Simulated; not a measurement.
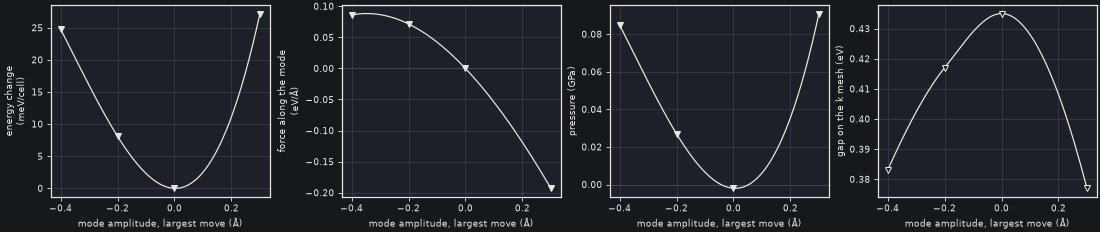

The picture above shows the energy change, force along the mode, pressure and gap on the k mesh against mode amplitude for InSe, space group P6_3/mmc (No. 194).

Starting cell:
```
CELL_PARAMETERS angstrom
4.00585 0.00000 0.00000
-2.00293 3.46917 0.00000
0.00000 0.00000 17.00217
ATOMIC_POSITIONS crystal
In 0.33333 0.66667 0.16835
In 0.66667 0.33333 0.66835
In 0.33333 0.66667 0.33165
In 0.66667 0.33333 0.83165
Se 0.33333 0.66667 0.59313
Se 0.66667 0.33333 0.09313
Se 0.33333 0.66667 0.90687
Se 0.66667 0.33333 0.40687
```

Displacement pattern for amplitude 1 (x, y, z for each atom, in the order of the cell):
```json
{"atom": "In1", "x": "0.71", "y": "0.71", "z": "0.00"}
{"atom": "In2", "x": "-0.71", "y": "-0.71", "z": "0.00"}
{"atom": "In3", "x": "0.71", "y": "0.71", "z": "0.00"}
{"atom": "In4", "x": "-0.71", "y": "-0.71", "z": "0.00"}
{"atom": "Se5", "x": "-0.70", "y": "-0.70", "z": "0.00"}
{"atom": "Se6", "x": "0.70", "y": "0.70", "z": "0.00"}
{"atom": "Se7", "x": "-0.70", "y": "-0.70", "z": "0.00"}
{"atom": "Se8", "x": "0.70", "y": "0.70", "z": "0.00"}
```

How it was computed, with an electronic-structure code: a normal mode of the cell frozen into a crystal at growing amplitude, by plane-wave density functional theory with PAW datasets, free energies less that of the undisturbed cell, pressure positive in compression; scalar-relativistic. Level: PBEsol, no spin polarisation.

wave cutoff 420 eV; k mesh 12×12×2; occupations Gaussian; smearing width 0.05 eV; k shift (0, 0, 0) (mesh steps); start relaxed.

Is the given structure stable along this path?

Yes: the energy rises on both sides of the starting structure, which is therefore a minimum along this path.

How does the force along the mode vary with mode amplitude?

It falls from 0.0860 eV/Å at mode amplitude −0.4 Å to −0.1930 eV/Å at 0.3 Å, and changes sign near 0.0 Å.

Time and hardware: 4 of the runs behind this (PBEsol single point; inputs of 8 atoms) needed 12 to 58 s of wall time each, on 2 threads of Intel Xeon Platinum 8375C (Ice Lake). Launch command: `dft run input.yaml --threads 2 --pin off --max-ram 5120MiB --backend cpu --events-out ev --progress --plain --runs-dir out`. The hosts were shared with other jobs. The program was a development build.
